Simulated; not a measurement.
System: SiNi3.

The calculation's input:

```
crystal:
  lattice:
    - [3.542, 0.0, 0.0]
    - [0.0, 3.542, 0.0]
    - [0.0, 0.0, 3.542]
  atoms:
    - { symbol: Si, position: [0.0, 0.0, 0.0] }
    - { symbol: Ni, position: [0.0, 0.5, 0.5] }
    - { symbol: Ni, position: [0.5, 0.0, 0.5] }
    - { symbol: Ni, position: [0.5, 0.5, 0.0] }
scf:
  occupations: { method: gaussian, width: 0.05 }
output:
  forces: true
  stress: true
  eigenvalues: true
  write_density: true
  write_potential: true
  elf: true
  volumetric_format: npy
kpoints:
  mp_grid: { grid: [10, 10, 10] }
hamiltonian:
  xc: lda
relax:
  f_tol: 0.01
  adjacent_minimum: "off"
  cell: { stress_tol: 0.05 }
```

Command:

```sh
dft run input.yaml --threads 4 --pin off --max-ram 12288MiB --backend cpu --events-out ev --progress --plain --runs-dir out
```

Below, planes, directions and counts refer to the conventional cell (a = 3.43 Å, b = 3.43 Å, c = 3.43 Å, α = 90.00°, β = 90.00°, γ = 90.00°).

The fields are those of the relaxed geometry.

Space group Pm-3m; computed without spin polarisation.

The calculation used DFT LDA, scalar-relativistic, plane waves, PAW.

What can the converged valence pseudo-density and electron localisation function tell about the bonding?

Answer. Si–Ni (2.42 Å): the density is about 0.39 e/Å³ at the midpoint; the ELF peaks at about 0.60 in the valence shell of Si, 0.9 Å from its nucleus, and is about 0.40 at the midpoint.

Does the calculation make it a metal, or give it a gap?

Answer. It has no gap at the Fermi level at this level of theory.

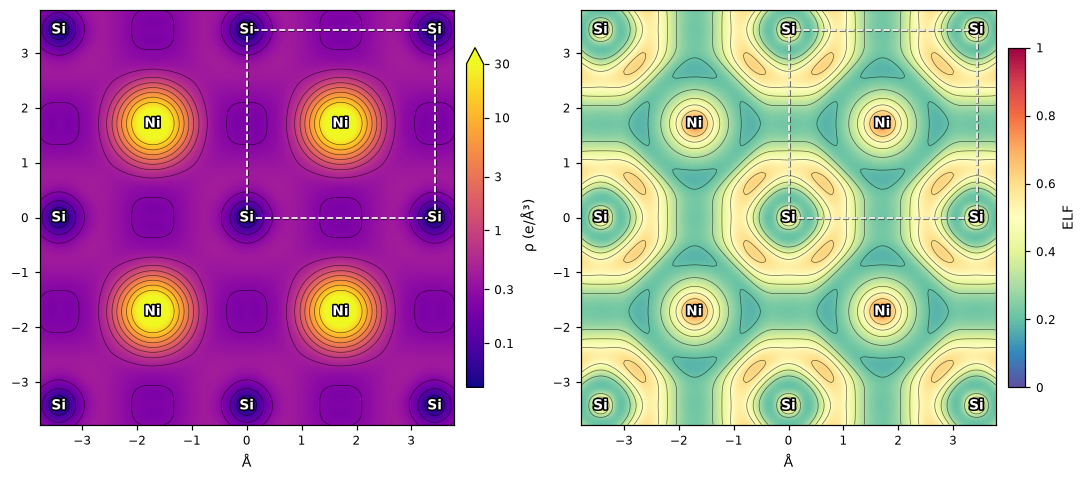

Computed valence pseudo-density and electron localisation function on the (010) plane of the conventional cell, in this order. 

The density is the valence pseudo-density of a PAW calculation; it isn't the true density close to the nuclei.

The LDA cell relaxation behind this (4 atoms in its input) took 14 s (wall time) on 4 threads of Intel Xeon Platinum 8259CL (Skylake/Cascade Lake), with a peak memory of 0.46 GiB. The host was shared with other jobs. The program was a development build.
